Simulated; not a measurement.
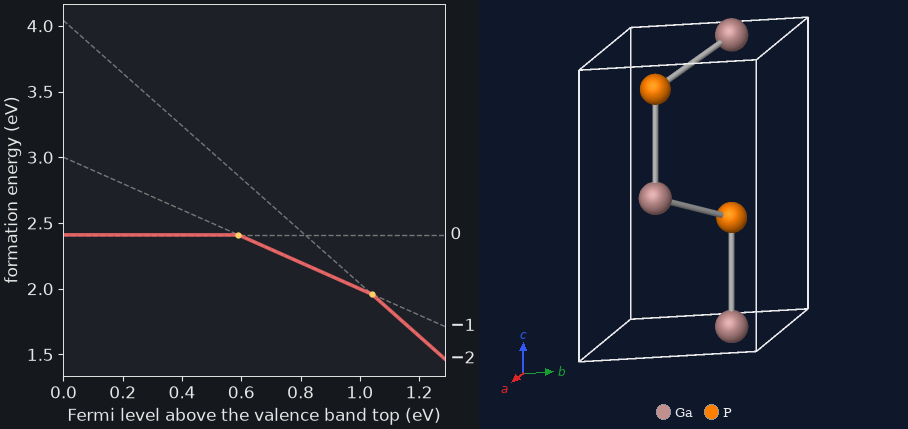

Formation energy of each charge state against the Fermi level for substitution (removed P, added Ga) in GaP. The thick line follows the lowest charge state; the axis spans the host's computed gap. The cell is drawn beside the plot.

The stable charge changes at 0.59 eV (0/−1) and 1.04 eV (−1/−2) above the valence band top. Of the charges run, the lowest is 0 at the valence band top, −1 at mid-gap and −2 at the conduction band bottom, 1.29 eV higher. With the Fermi level at mid-gap the formation energy is 2.4 eV against the elements' standard states.

Calculation: charge states of a point defect in a periodic supercell, each relaxed, energies over the elements' standard states with the Fermi level at the host's valence band top, point-charge and potential alignment terms added, no band filling term, levels over that top; plane waves with PAW datasets; energies extrapolated to zero smearing. Level: PBE, allowed.

host atoms in supercell 36; wave cutoff 420 eV; k mesh 2×2×2; occupations Gaussian; smearing width 0.01 eV; k shift (0.5, 0.5, 0.5) (mesh steps); start displacement 0.05 Å; defect kind substitution; removed element P; added element Ga; defect place (0.6667, 0.3333, 0.874) (fraction of the host cell vector); host gap 1.287 eV; static dielectric xx yy zz (12.17, 12.17, 12.96).

Cell as given: a = 3.881 Å, b = 3.881 Å, c = 6.394 Å, α = 90.00°, β = 90.00°, γ = 120.00°; 4 atoms.

Note: a crossing between the sampled k points may be missed; bands overlap; charged cell in a neutralising background; coarse k mesh; narrow smearing for a metal; potential alignment in doubt; random start near the defect, other minima possible; small supercell; starting moments lost.

Wall-clock times with 36 atoms in the input: PBE single point, 12 s on 4 threads of Arm Neoverse V1; PBE relaxation (3 runs), 2.2 to 5.7 min each on 4 threads of Arm Neoverse V2. Launch command: `dft run input.yaml --threads 4 --pin off --max-ram 10240MiB --backend cpu --events-out ev --progress --plain --runs-dir out`. Each time covers all that its run computed. The machines were shared, and the program was a development build.
